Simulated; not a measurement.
Take the following structure.

```
Br Cl
1.0
     6.70788    0.00000    0.00000
     0.00000    4.78316    0.00000
     0.00000    0.00000    7.71568
Br Cl
4 4
Direct
  0.00000 0.00000 0.00000
  0.00000 0.00000 0.50000
  0.50000 0.50000 0.00000
  0.50000 0.50000 0.50000
  0.50000 0.20111 0.25000
  0.50000 0.79889 0.75000
  0.00000 0.70111 0.25000
  0.00000 0.29889 0.75000
```

Interpret the file: composition, symmetry and coordination.

The solid is BrCl. Space group Cmcm (No. 63), lattice base-centred orthorhombic. Cell content 4 Br, 4 Cl; Z = 4. The coordination shell of Br holds two Cl in a linear arrangement at 2.40 Å. Cl is coordinated by two Br in a bent arrangement at 2.40 Å. The bonds build BrCl chains along [001].

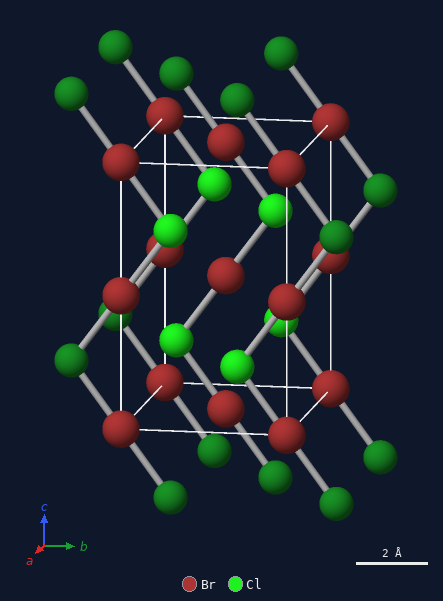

We look at a ball-and-stick model of the crystal slightly off an axis. One conventional unit cell is framed, with atoms on its boundary repeated. Bonded atoms from the next cells complete the picture, in fainter colours.

Starting structure: a structure listed in the Materials Project. Earlier steps of the study may have refined or changed the cell and positions. It went into a calculation with the program.

Run time: the run behind this (4 atoms in its input, 2 SCF iterations) needed 33 s on one thread of Arm Neoverse V2. Command: `dft run input.yaml --threads 1 --pin off --max-ram 2560MiB --backend cpu --events-out ev --progress --plain --runs-dir out`. The host was shared, and the program was a development build.
